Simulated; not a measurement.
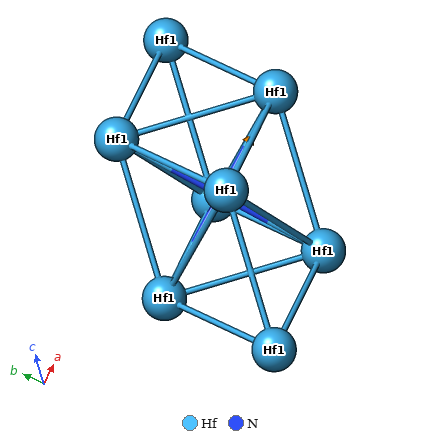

The system is HfN (Fm-3m, No. 225; 2 atoms in the cell); the picture shows the reference structure; orange arrows give the pattern of the mode. 
- The energy is mapped over a normal mode and a strain (zone-centre modes of the 2-atom cell of this scan) (x, y and z along the cube axes).
- First axis: amplitude of mode 5 (479 cm⁻¹), largest displacement in the unstrained cell. Second axis: normal strain along y.
- Nothing is relaxed (the pattern is fixed in fractional coordinates).
- Grid: 11 × 7 points; 42 points were computed and 35 follow by symmetry.
- Points are written as (first, second).
- Energies are in meV per cell, from the lowest grid point.
- Theory: DFT PBE, scalar-relativistic, plane waves, PAW. Settings: cutoff 520 eV, k-mesh 16×16×16, gaussian smearing 0.15 eV, no spin polarisation.

Its coordinates:

```yaml
crystal:
  lattice:
    - [0.00000, 2.27381, 2.27381]
    - [2.27381, 0.00000, 2.27381]
    - [2.27381, 2.27381, 0.00000]
  atoms:
    - { symbol: Hf, position: [0.00000, 0.00000, 0.00000] }
    - { symbol: N, position: [0.50000, 0.50000, 0.50000] }
```

The input of one point:

```yaml
crystal:
  lattice:
    - [0.0, 2.2738140414, 2.2738140414]
    - [2.2738140414, 0.0, 2.2738140414]
    - [2.2738140414, 2.2738140414, 0.0]
  atoms:
    - { symbol: Hf, position: [0.0, 0.0, 0.0] }
    - { symbol: "N", position: [0.5, 0.5, 0.5] }
basis:
  ecutwfc: 520.0
kpoints:
  mp_grid: { grid: [16, 16, 16] }
hamiltonian:
  xc: pbe
  pseudopotentials: { kind: paw, paw: { folder: soft_1 } }
scf:
  occupations: { method: gaussian, width: 0.15 }
output:
  forces: true
  stress: true
  eigenvalues: true
```

Range: amplitude of mode 5 (479 cm⁻¹), largest displacement in the unstrained cell from −0.097 to 0.097 Å; normal strain along y from −7.00 to 7.00 %.

### What landscape does the calculation give?

The lowest grid point is at (0.000 Å, 0.00 %). No other kind of well shows on this grid. The highest grid point, (−0.097 Å, −7.00 %), lies 386 meV above the lowest.

| second ↓, first → | −0.097 | −0.078 | −0.058 | −0.039 | −0.019 | 0.000 | 0.019 | 0.039 | 0.058 | 0.078 | 0.097 |
| --- | --- | --- | --- | --- | --- | --- | --- | --- | --- | --- | --- |
| 7.00 | 183 | 173 | 166 | 161 | 158 | 157 | 158 | 161 | 166 | 173 | 183 |
| 4.67 | 112 | 100 | 90 | 83 | 78 | 77 | 78 | 83 | 90 | 100 | 112 |
| 2.33 | 68 | 51 | 38 | 28 | 23 | 21 | 23 | 28 | 38 | 51 | 68 |
| 0.00 | 60 | 38 | 22 | 10 | 2 | 0 | 2 | 10 | 22 | 38 | 60 |
| −2.33 | 100 | 73 | 52 | 37 | 28 | 25 | 28 | 37 | 52 | 73 | 100 |
| −4.67 | 202 | 169 | 143 | 125 | 114 | 111 | 114 | 125 | 143 | 169 | 202 |
| −7.00 | 386 | 345 | 314 | 292 | 278 | 274 | 278 | 292 | 314 | 345 | 386 |

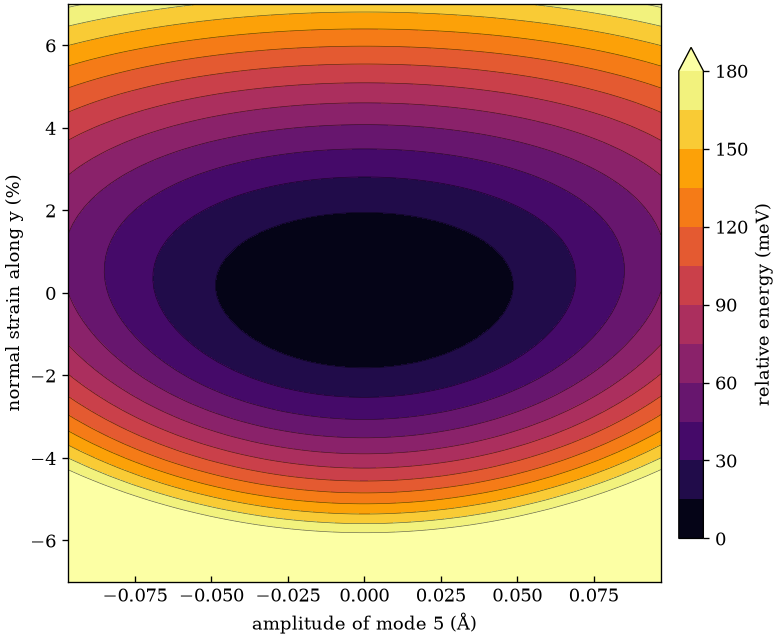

Drawn: filled contours, one colour for all values above the top of the scale. Between grid points the surface is interpolated.

Each point was launched as `dft run input.yaml --threads 1 --pin off --max-ram 2048MiB --backend cpu --events-out ev --progress --plain --runs-dir out`. Time for the 42 points that were run: 10 min on 1 thread of Intel(R) Xeon(R) Platinum 8488C (Sapphire Rapids) (shared host).
